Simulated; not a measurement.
## A series of single points on ZnS

System: ZnS (8 atoms in the cell).
Method: DFT r2SCAN, scalar-relativistic, plane waves, PAW, no spin polarisation.

The 8 runs differ only in the geometry, by a strain of the cell at fixed fractional positions. Against run 5, the strain is εxx = η. The structure derives from an entry of the Crystallography Open Database.

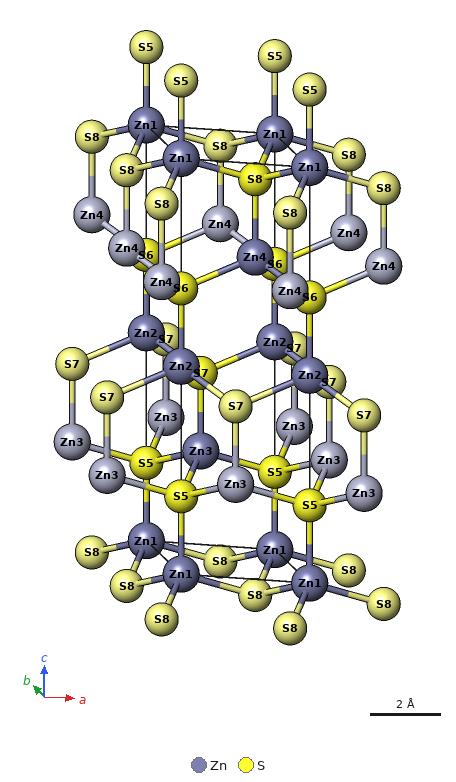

Figure 1. The structure of run 5 (ball-and-stick view of the cell of the calculation, seen slightly off an axis; neighbours outside the cell are drawn fainter; atoms are numbered from 1 in the order of the input). An atom can appear more than once, as a periodic image.

### Input of run 5
```yaml
crystal:
  lattice:
    - [3.8468242844, 0.0, 0.0]
    - [-1.9234121422, 3.2984629249, 0.0]
    - [0.0, 0.0, 12.4664651431]
  atoms:
    - { symbol: Zn, position: [0.0, 0.0, 0.0001143924] }
    - { symbol: Zn, position: [0.0, 0.0, 0.5001143924] }
    - { symbol: Zn, position: [0.3333333333, 0.6666666667, 0.2500706174] }
    - { symbol: Zn, position: [0.6666666667, 0.3333333333, 0.7500706174] }
    - { symbol: S, position: [0.0, 0.0, 0.1872361436] }
    - { symbol: S, position: [0.0, 0.0, 0.6872361436] }
    - { symbol: S, position: [0.3333333333, 0.6666666667, 0.4375788466] }
    - { symbol: S, position: [0.6666666667, 0.3333333333, 0.9375788466] }
basis:
  ecutwfc: 500
kpoints:
  mp_grid: { grid: [6, 6, 2] }
hamiltonian:
  xc: r2scan
scf:
  occupations: { method: gaussian, width: 0.05 }
output:
  forces: true
  stress: true
  eigenvalues: true
```

Command:
```bash
dft run input.yaml --threads 2 --pin off --max-ram 5120MiB --backend cpu --events-out ev --progress --plain --runs-dir out
```

Run 4 differs from it as follows:
```diff
-    - [3.8468242844, 0.0, 0.0]
-    - [-1.9234121422, 3.2984629249, 0.0]
+    - [3.7706495461, 0.0, 0.0]
+    - [-1.885324773, 3.2984629249, 0.0]
```

### Results, with one run withheld

```tsv
run	strain parameter η (%)	free energy per atom, from the lowest run given (meV)	pressure (GPa)	gap on the mesh (eV)
1	−4.9505	16.32	3.65	2.77
2	−3.9604	8.50	2.63	2.78
3	−2.9703	3.13	1.68	2.77
4	−1.9802	?	?	?
5	0.0000	0.00	−0.76	2.68
6	0.9901	2.73	−1.45	2.63
7	1.9802	7.11	−2.10	2.57
8	2.4752	9.88	−2.40	2.54
```

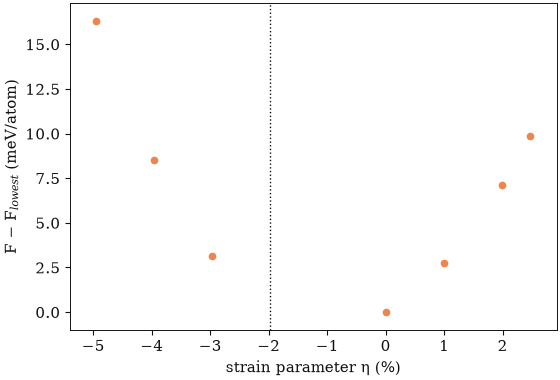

Figure 2. Free energy per atom of the runs given; the dotted line marks run 4.

What should run 4 give?

A cubic polynomial in the coordinate, fitted to the 7 runs given, misses them by at most 0.01 meV per atom. With x = η + 0.9194, it reads F = −0.96403 + 0.14957 x + 0.98963 x² − 0.027512 x³ (meV per atom). At run 4 it gives 0.02 meV per atom, and the run itself gives 0.04. The fit has its minimum at η = −0.9947 %. The gap on the mesh lies between 2.54 eV (run 8) and 2.78 eV (run 2); run 4 has 2.76 eV. These are gaps of this functional on this mesh, which can miss the band edges; they aren't the measured gap.

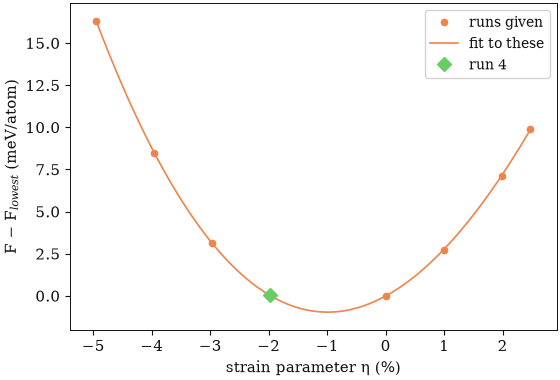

Figure 3. The fit and the withheld run.

### Output, shortened to warnings, some set-up lines, iterations and results (run 4)
```
Basis set: ecut = 500 eV, 3891 PW (Γ), exchange–correlation on 120×120×384 points (64 copies of the dense FFT grid, shifted against one another)
Symmetry: 4 space group operations
k-points: 26 of 72
Initial density: superposition of atomic densities (neutral atoms: chi_scale 0, normalization atom), corrected by the library's trained network
[...]
SCF iter   1: F=—  HF=-16933.785332 eV  |F-HF|=—  |Δ(HF+E_count)|=         —  Δρ=1.56e-2  dr2=1.87e-1  dr2_τ=2.77e-2  ethr=1.77e-3  ⟨swp⟩=9.3  Hψ=5707  notcnv=0
SCF iter   2: F=—  HF=-16933.786490 eV  |F-HF|=—  |Δ(HF+E_count)|=   1.16e-3  Δρ=2.39e-3  dr2=5.27e-3  dr2_τ=1.07e-3  ethr=2.60e-4  ⟨swp⟩=2.7  Hψ=2369  notcnv=0  defer=71
SCF iter   3: F=—  HF=-16933.779984 eV  |F-HF|=—  |Δ(HF+E_count)|=   6.51e-3  Δρ=3.28e-3  dr2=7.78e-3  dr2_τ=5.84e-5  ethr=7.32e-6  ⟨swp⟩=2.0  Hψ=2041  notcnv=0  defer=19
SCF iter   4: F=—  HF=-16933.779359 eV  |F-HF|=—  |Δ(HF+E_count)|=   6.25e-4  Δρ=6.79e-4  dr2=3.86e-4  dr2_τ=1.52e-5  ethr=7.32e-6  ⟨swp⟩=2.0  Hψ=1890  notcnv=0  defer=19
SCF iter   5: F=—  HF=-16933.779417 eV  |F-HF|=—  |Δ(HF+E_count)|=   5.85e-5  Δρ=1.59e-4  dr2=3.15e-5  dr2_τ=9.41e-7  ethr=5.36e-7  ⟨swp⟩=2.1  Hψ=2008  notcnv=0  defer=19
SCF iter   6: F=—  HF=-16933.779410 eV  |F-HF|=—  |Δ(HF+E_count)|=   7.25e-6  Δρ=4.59e-5  dr2=2.27e-6  dr2_τ=1.04e-8  ethr=4.37e-8  ⟨swp⟩=2.0  Hψ=2009  notcnv=0  defer=19
SCF iter   7: F=-16933.779411 eV  HF=-16933.779411 eV  |F-HF|=2.88e-8  |Δ(HF+E_count)|=   6.65e-7  Δρ=7.98e-6  dr2=9.38e-8  dr2_τ=1.25e-9  ethr=1.39e-10  ⟨swp⟩=5.9  Hψ=5381  …
SCF 1 converged in 7 iterations: F = -16933.779411 eV  dr2 = 9.38e-8
SCF converged after 7 iterations
Free energy (F): -16933.779411 eV
Harris-Foulkes:  -16933.779411 eV  (|F-HF|=2.88e-8)
Internal energy: -16933.779411 eV  (E = F + TS)
E sigma→0 (E₀):  -16933.779411 eV
Fermi energy:    7.157993 eV
--- Per-component energies (eV) ---
  E_band       = 2.198135
  E_kinetic    = 951.408394
  E_local      = -8146.236031  (includes V_loc(G=0)·N_el)
  E_nonlocal   = 2586.147764
  E_hartree    = 3419.296183
  E_xc         = -863.830654
  E_vxc        = -593.845664  (∫ρ·V_xc dr)
  E_paw        = -9839.220172  (= ΣΔE_a)
  E_vpaw       = -1663.240755  (= ΣTr[D̂ρ^β])
  E_aug_tail   = -0.000223  (compensation charges beyond the density's cutoff)
  E_vtau       = 29.367597  (kinetic-family band-sum trace: ∫τ·v_τ [+ j·A + Jᵃ·Aᵃ] dr)
  E_ewald      = -5040.175129
  E_core_change = -1.169542  (= ΣΔE_core)
  E_smearing   = -0.000000  (= −TS)
  E_closure    = -0.000000  (closes the sum)
  Σ components = -16933.779411   (vs F -16933.779411, Δ=0.00e0)
--- Forces (eV/Å), atoms counted from 1 ---
  atom   1  Zn    -0.00000000    -0.05146253     0.03693924
  atom   2  Zn     0.00000000     0.05146253     0.03693924
  atom   3  Zn    -0.00000000    -0.04860918     0.03545750
  atom   4  Zn     0.00000000     0.04860918     0.03545750
  atom   5  S      0.00000000     0.05112708    -0.03569195
  atom   6  S     -0.00000000    -0.05112708    -0.03569195
  atom   7  S     -0.00000000    -0.06680810    -0.03674072
  atom   8  S      0.00000000     0.06680810    -0.03674072
  max |Σ_I F_I| component: 7.19e-5 eV/Å
--- Stress (GPa, compression-positive) ---
        1.647782      -0.000000       0.000000
       -0.000000       0.475018       0.000000
        0.000000       0.000000       0.304884
  P = ⅓ Tr σ = 0.8092 GPa (8.092 kbar)
```

Time and hardware: 8 timed runs behind this (r2SCAN single point; inputs of 8 atoms) took 7.2 to 8.6 s of wall time each (median 8 s), on 2 threads of Intel Xeon 6975P-C (Granite Rapids). The hosts were shared, and the program was a development build.
